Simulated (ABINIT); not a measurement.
## Positron calculation of PbF2 (part 1 of 2)

System: PbF2 (Fm-3m, 3 atoms in the cell).
Method: Kohn-Sham DFT of a periodic cell, PBEsol, JTH PAW PBE v2.0, no spin polarisation (ABINIT 10.8.3).

The structure derives from an entry of the Crystallography Open Database.

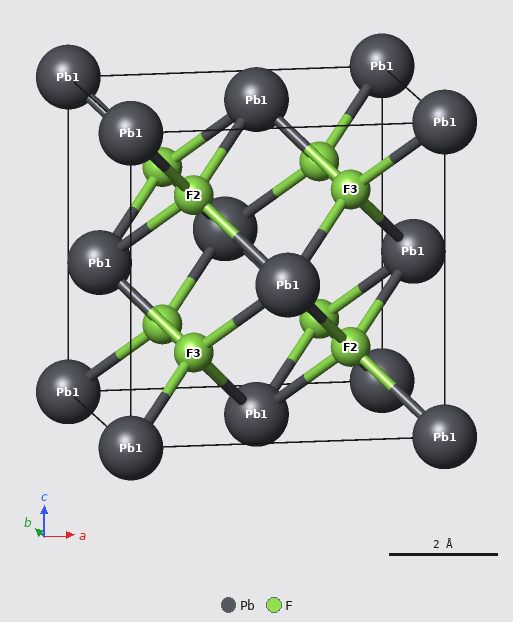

**Figure 1.** The structure as given in the input (ball-and-stick view of the cell 4 times as large as that of the calculation, set on its symmetry axes, seen slightly off an axis; atoms are numbered from 1 in the order of the input). Near neighbours in the crystal (not all of them lie inside the picture): Pb has 8 F at 2.57 Å; F has 4 Pb at 2.57 Å.

Input:
```
# Datasets
ndtset 2

# Pseudopotentials
pp_dirpath "./"
pseudos "Pb.GGA_PBE-JTH.xml, F.GGA_PBE-JTH.xml"

# Structure
acell 3*1.0
rprim
     0.0000000000     5.6005057265     5.6005057265
     5.6005057265     0.0000000000     5.6005057265
     5.6005057265     5.6005057265     0.0000000000
ntypat 2
znucl 82 9
natom 3
typat 1 2 2
xred
            0.0            0.0            0.0
            3/4            3/4            3/4
            1/4            1/4            1/4

# Plane-wave basis
ecut 19.0
pawecutdg 38.0

# Exchange and correlation
ixc -116133

# SCF cycle
nstep 80

# Output
iomode 3
prteig 0
prtebands 0
prtwf 0

# Dataset 1: electrons
kptopt1 1
ngkpt1 6 6 6
nshiftk1 1
shiftk1 0.0 0.0 0.0
nband1 18
occopt1 3
tsmear1 0.05 eV
tolvrs1 1.0e-10
prtden1 1

# Dataset 2: positron in the electrons' density
positron2 1
ixcpositron2 1
getden2 1
kptopt2 0
nkpt2 1
kpt2 0.0 0.0 0.0
nband2 1
occopt2 2
occ2 1.0
posocc2 1.0
toldfe2 1.0e-9
optforces2 0
optstress2 0
prtden2 0
```

Hardware: 1 thread of Arm Neoverse V1, 24 GiB of memory available, shared host.

Launch command:
```bash
abinit run.abi > log 2>&1
```

The program's output:
```
.Version 10.8.3 of ABINIT
 DATASET    1 : space group Fm -3 m (#225); Bravais cF (face-center cubic)
================================================================================
 Values of the parameters that define the memory need for DATASET  1.
     intxc =       0    ionmov =       0      iscf =      17    lmnmax =      18
     lnmax =       6     mgfft =      32  mpssoang =       3    mqgrid =    3001
     natom =       3  nloc_mem =       2    nspden =       1   nspinor =       1
    nsppol =       1      nsym =      48    n1xccc =       1    ntypat =       2
    occopt =       3   xclevel =       2
       mpw =        1400          nfft =       32768          nkpt =          16
 PAW method is used; the additional fine FFT grid is defined by:
   mgfftf=        45    nfftf =     91125
================================================================================
================================================================================

 DATASET    2 : space group Fm -3 m (#225); Bravais cF (face-center cubic)
================================================================================
 Values of the parameters that define the memory need for DATASET  2.
     intxc =       0    ionmov =       0      iscf =      17    lmnmax =      18
     lnmax =       6     mgfft =      32  mpssoang =       3    mqgrid =    3001
     natom =       3  nloc_mem =       2    nspden =       1   nspinor =       1
    nsppol =       1      nsym =      48    n1xccc =       1    ntypat =       2
    occopt =       2   xclevel =       2
       mpw =         706          nfft =       32768          nkpt =           1
 PAW method is used; the additional fine FFT grid is defined by:
   mgfftf=        45    nfftf =     91125
================================================================================
================================================================================

--------------------------------------------------------------------------------
------------- Echo of variables that govern the present computation ------------
--------------------------------------------------------------------------------
 -outvars: echo values of preprocessed input variables --------
            acell      1.0000000000E+00  1.0000000000E+00  1.0000000000E+00 Bohr
              amu      2.07200000E+02  1.89984032E+01
             ecut      1.90000000E+01 Hartree
           getden1          0
           getden2          1
              ixc     -116133
           jdtset        1    2
           kptopt1          1
           kptopt2          0
         kptrlatt        6    0    0      0    6    0      0    0    6
          kptrlen1     4.75218669E+01
          kptrlen2     3.00000000E+01
            natom           3
            nband1         18
            nband2          1
           ndtset           2
            ngfft          32      32      32
          ngfftdg          45      45      45
             nkpt1         16
             nkpt2          1
            nstep          80
             nsym          48
           ntypat           2
           occopt1          3
           occopt2          2
        optforces1          2
        optforces2          0
        optstress1          1
        optstress2          0
        pawecutdg      3.80000000E+01 Hartree
         positron1          0
         positron2          1
           prtden1          1
           prtden2          0
        prtebands           0
           prteig           0
            prtwf           0
            rprim      0.0000000000E+00  5.6005057265E+00  5.6005057265E+00
                       5.6005057265E+00  0.0000000000E+00  5.6005057265E+00
                       5.6005057265E+00  5.6005057265E+00  0.0000000000E+00
           shiftk1     0.00000000E+00  0.00000000E+00  0.00000000E+00
           shiftk2     5.00000000E-01  5.00000000E-01  5.00000000E-01
          spgroup         225
           toldfe1     0.00000000E+00 Hartree
           toldfe2     1.00000000E-09 Hartree
           tolvrs1     1.00000000E-10
           tolvrs2     0.00000000E+00
           tsmear1     1.83746611E-03 Hartree
           tsmear2     1.00000000E-02 Hartree
            typat      1  2  2
           useylm           1
           xangst      0.0000000000E+00  0.0000000000E+00  0.0000000000E+00
                       4.4454899970E+00  4.4454899970E+00  4.4454899970E+00
                       1.4818299990E+00  1.4818299990E+00  1.4818299990E+00
            xcart      0.0000000000E+00  0.0000000000E+00  0.0000000000E+00
                       8.4007585897E+00  8.4007585897E+00  8.4007585897E+00
                       2.8002528632E+00  2.8002528632E+00  2.8002528632E+00
             xred      0.0000000000E+00  0.0000000000E+00  0.0000000000E+00
                       7.5000000000E-01  7.5000000000E-01  7.5000000000E-01
                       2.5000000000E-01  2.5000000000E-01  2.5000000000E-01
            znucl       82.00000    9.00000

================================================================================

 chkinp: Checking input parameters for consistency, jdtset=   1.

 chkinp: Checking input parameters for consistency, jdtset=   2.

================================================================================
== DATASET  1 ==================================================================

--- !DatasetInfo
iteration_state: {dtset: 1, }
dimensions: {natom: 3, nkpt: 16, mband: 18, nsppol: 1, nspinor: 1, nspden: 1, mpw: 1400, }
cutoff_energies: {ecut:  19.0, pawecutdg:  38.0, }
electrons: {nelect:   2.80000000E+01, charge:   0.00000000E+00, occopt:   3.00000000E+00, tsmear:   1.83746611E-03, }
meta: {optdriver: 0, ionmov: 0, optcell: 0, iscf: 17, paral_kgb: 0, }
...

 Real(R)+Recip(G) space primitive vectors, cartesian coordinates (Bohr,Bohr^-1):
 R(1)=  0.0000000  5.6005057  5.6005057  G(1)= -0.0892777  0.0892777  0.0892777
 R(2)=  5.6005057  0.0000000  5.6005057  G(2)=  0.0892777 -0.0892777  0.0892777
 R(3)=  5.6005057  5.6005057  0.0000000  G(3)=  0.0892777  0.0892777 -0.0892777
 Unit cell volume ucvol=  3.5132717E+02 bohr^3
 Angles (23,13,12)=  6.00000000E+01  6.00000000E+01  6.00000000E+01 degrees

 Coarse grid specifications (used for wave-functions):

 getcut: wavevector=  0.0000  0.0000  0.0000  ngfft=  32  32  32
         ecut(hartree)=     19.000   => boxcut(ratio)=   2.05904

 Fine grid specifications (used for densities):

 getcut: wavevector=  0.0000  0.0000  0.0000  ngfft=  45  45  45
         ecut(hartree)=     38.000   => boxcut(ratio)=   2.00195

--- Pseudopotential description ------------------------------------------------
- pspini: atom type   1  psp file is ./Pb.GGA_PBE-JTH.xml
 Pseudopotential format is: paw10
 basis_size (lnmax)=  6 (lmn_size= 18), orbitals=   0   0   1   1   2   2
 Spheres core radius: rc_sph= 2.40264019
 Shapefunction is BESSEL type: shapef(r,l)=aa(1,l)*jl(q(1,l)*r)+aa(2,l)*jl(q(2,l)*r)
 Radius for shape functions =  2.00872932
 Compensation charge density is not taken into account in XC energy/potential

- pspini: atom type   2  psp file is ./F.GGA_PBE-JTH.xml
 Pseudopotential format is: paw10
 basis_size (lnmax)=  4 (lmn_size=  8), orbitals=   0   0   1   1
 Spheres core radius: rc_sph= 1.40288605
 Shapefunction is SIN type: shapef(r)=[sin(pi*r/rshp)/(pi*r/rshp)]**2
 Radius for shape functions =  1.20455331
 Compensation charge density is not taken into account in XC energy/potential

   9.79307598E+02                                ecore*ucvol(ha*bohr**3)
--------------------------------------------------------------------------------

================================================================================

--- !BeginCycle
iteration_state: {dtset: 1, }
solver: {iscf: 17, nstep: 80, nline: 4, wfoptalg: 10, }
tolerances: {tolvrs: 1.00E-10, }
...

     iter   Etot(hartree)      deltaE(h)  residm     nres2
 ETOT  1  -107.63091882950    -1.076E+02 2.937E+00 3.164E+01
 ETOT  2  -110.33641506114    -2.705E+00 5.206E-01 1.596E+02
 ETOT  3  -110.06239972742     2.740E-01 1.640E-01 6.309E+01
 ETOT  4  -110.08227250777    -1.987E-02 6.889E-03 4.684E+01
 ETOT  5  -110.18907851903    -1.068E-01 6.916E-03 9.798E+01
 ETOT  6  -109.99754840409     1.915E-01 2.080E-02 1.411E+01
 ETOT  7  -110.09130959200    -9.376E-02 6.119E-02 1.035E+02
 ETOT  8  -110.09896462067    -7.655E-03 1.338E-03 1.007E+02
 ETOT  9  -110.07858069985     2.038E-02 6.006E-04 8.734E+01
 ETOT 10  -109.97275760674     1.058E-01 2.128E-02 5.887E+00
 ETOT 11  -110.00718945853    -3.443E-02 1.458E-02 3.840E+01
 ETOT 12  -109.97451693876     3.267E-02 1.602E-02 5.316E+00
 ETOT 13  -109.97788671145    -3.370E-03 4.714E-04 5.850E+00
 ETOT 14  -109.97683762873     1.049E-03 2.117E-03 5.249E+00
 ETOT 15  -109.96642381447     1.041E-02 3.579E-03 3.680E+00
 ETOT 16  -109.97445618544    -8.032E-03 1.360E-03 8.242E+00
 ETOT 17  -109.98617525102    -1.172E-02 1.964E-02 1.724E+01
 ETOT 18  -109.99363643847    -7.461E-03 1.204E-03 1.929E+01
 ETOT 19  -109.96463263497     2.900E-02 2.092E-02 5.231E+00
 ETOT 20  -109.96775116940    -3.119E-03 1.444E-03 2.945E+00
 ETOT 21  -109.96027712167     7.474E-03 3.186E-03 5.601E-01
 ETOT 22  -109.95955115406     7.260E-04 7.992E-03 5.173E-01
 ETOT 23  -109.95902735287     5.238E-04 2.599E-03 1.020E-01
 ETOT 24  -109.95897115627     5.620E-05 9.225E-04 3.443E-03
 ETOT 25  -109.95902522417    -5.407E-05 4.527E-04 1.280E-03
 ETOT 26  -109.95902844335    -3.219E-06 3.478E-06 3.910E-05
 ETOT 27  -109.95902872213    -2.788E-07 4.746E-05 4.127E-05
 ETOT 28  -109.95902877382    -5.169E-08 3.069E-07 1.663E-06
 ETOT 29  -109.95902880069    -2.687E-08 1.961E-06 4.878E-07
 ETOT 30  -109.95902881063    -9.940E-09 5.042E-08 5.886E-08
 ETOT 31  -109.95902881116    -5.369E-10 3.360E-07 1.446E-08
 ETOT 32  -109.95902881114     2.757E-11 5.738E-09 5.075E-10
 ETOT 33  -109.95902881114    -2.032E-12 3.917E-08 1.355E-11

 At SCF step   33       nres2   =  1.35E-11 < tolvrs=  1.00E-10 =>converged.

 Cartesian components of stress tensor (hartree/bohr^3)
  sigma(1 1)=  9.87599257E-05  sigma(3 2)=  0.00000000E+00
  sigma(2 2)=  9.87599257E-05  sigma(3 1)=  0.00000000E+00
  sigma(3 3)=  9.87599257E-05  sigma(2 1)=  0.00000000E+00

--- !ResultsGS
iteration_state: {dtset: 1, }
comment   : Summary of ground state results
lattice_vectors:
- [  0.0000000,   5.6005057,   5.6005057, ]
- [  5.6005057,   0.0000000,   5.6005057, ]
- [  5.6005057,   5.6005057,   0.0000000, ]
lattice_lengths: [   7.92031,    7.92031,    7.92031, ]
lattice_angles: [ 60.000,  60.000,  60.000, ] # degrees, (23, 13, 12)
lattice_volume:   3.5132717E+02
convergence: {deltae: -2.032E-12, res2:  1.355E-11, residm:  3.917E-08, diffor: null, }
etotal    :  -1.09959029E+02
entropy   :   0.00000000E+00
fermie    :   1.78875566E-01
cartesian_stress_tensor: # hartree/bohr^3
- [  9.87599257E-05,   0.00000000E+00,   0.00000000E+00, ]
- [  0.00000000E+00,   9.87599257E-05,   0.00000000E+00, ]
- [  0.00000000E+00,   0.00000000E+00,   9.87599257E-05, ]
pressure_GPa:  -2.9056E+00
xred      :
- [  0.0000E+00,   0.0000E+00,   0.0000E+00, Pb]
- [  7.5000E-01,   7.5000E-01,   7.5000E-01,  F]
- [  2.5000E-01,   2.5000E-01,   2.5000E-01,  F]
cartesian_forces: # hartree/bohr
- [  3.91264718E-32,   3.91264718E-32,  -3.91264718E-32, ]
- [  3.91264718E-32,   3.91264718E-32,  -3.91264718E-32, ]
- [ -7.82529435E-32,  -7.82529435E-32,   7.82529435E-32, ]
force_length_stats: {min:   6.77690370E-32, max:   1.35538074E-31, mean:   9.03587160E-32, }
...

 Integrated electronic density in atomic spheres:
 ------------------------------------------------
 Atom  Sphere_radius  Integrated_density
    1        2.40264         11.23348298
    2        1.40289          5.62861798
    3        1.40289          5.62861798

================================================================================

 ----iterations are completed or convergence reached----

 Mean square residual over all n,k,spin=   13.640E-11; max=  39.174E-09
 reduced coordinates (array xred) for    3 atoms
       0.000000000000      0.000000000000      0.000000000000
       0.750000000000      0.750000000000      0.750000000000
       0.250000000000      0.250000000000      0.250000000000
 rms dE/dt=  4.3826E-31; max dE/dt=  1.3148E-30; dE/dt below (all hartree)
    1       0.000000000000      0.000000000000      0.000000000000
    2       0.000000000000      0.000000000000      0.000000000000
    3       0.000000000000      0.000000000000      0.000000000000

 cartesian coordinates (angstrom) at end:
    1      0.00000000000000     0.00000000000000     0.00000000000000
    2      4.44548999697745     4.44548999697745     4.44548999697745
    3      1.48182999899248     1.48182999899248     1.48182999899248
```
